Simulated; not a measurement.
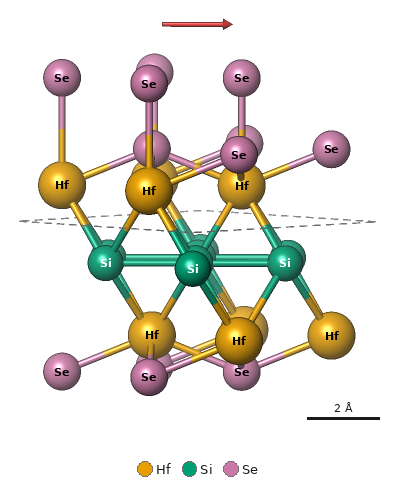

A scan of solid HfSiSe (P4/nmm): the crystal above a cut along the (0 0 1) plane of the conventional cell (between a plane of Si below and one of Hf above, 2.11 Å apart) is slid rigidly by fractions of an in-plane lattice vector 5.05 Å long (a generalised stacking fault). One cut stands in each cell, which starts 16.5 Å high; nothing is relaxed, and the dashed outline marks the cut, the arrow on top the direction of slip. The picture shows the perfect crystal around the cut (dashed). Style: ball-and-stick. Shown: the layers on both sides of the cut, from the side, nearly along the cut plane.

The calculation used an electronic-structure code, DFT PBEsol, scalar-relativistic, plane waves, PAW. Set-up: plane-wave cutoff 420 eV; k-point mesh 13 × 13 × 3; occupations gaussian; smearing width 0.15 eV; no spin polarisation. Energies (free energies at the smearing named) are counted from the relaxed crystal.

```
CELL_PARAMETERS angstrom
-3.57273 0.00000 0.00000
0.00000 -3.57273 0.00000
0.00000 0.00000 16.54794
ATOMIC_POSITIONS crystal
Hf 0.00000 0.50000 0.12761
Hf 0.00000 0.50000 0.62761
Hf 0.50000 0.00000 0.37239
Hf 0.50000 0.00000 0.87239
Si 0.00000 0.00000 0.50000
Si 0.00000 0.00000 0.00000
Si 0.50000 0.50000 0.50000
Si 0.50000 0.50000 0.00000
Se 0.00000 0.50000 0.31044
Se 0.00000 0.50000 0.81044
Se 0.50000 0.00000 0.18956
Se 0.50000 0.00000 0.68956
```

### What energies does the calculation give (the slip: 0.000, 0.167, 0.333, 0.500, 1.000)?

```csv
slip (fraction of the lattice vector),γ (mJ/m²)
0.000,0
0.167,1451
0.333,1902
0.500,741
1.000,0
```

Points that are alike by symmetry were computed once.

The curve starts and ends at zero, since a full lattice vector restores the crystal. Its highest computed point is 1902 mJ/m² at slip 0.333. The points are too sparse to place its extrema closely. Relaxation across the fault would lower the values.

The computed profile (hollow markers are points alike by symmetry):

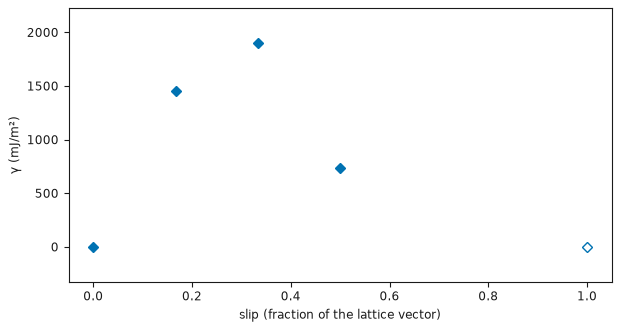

Time and hardware: 4 of the runs behind this (PBEsol single point; inputs of 12 atoms) needed 42 s to 4 min of wall time each, on 2 threads of Arm Neoverse V1. Launch command: `dft run input.yaml --threads 2 --pin off --max-ram 5120MiB --backend cpu --events-out ev --progress --plain --runs-dir out`. The hosts were shared, so the times are rough. The program was a development build.
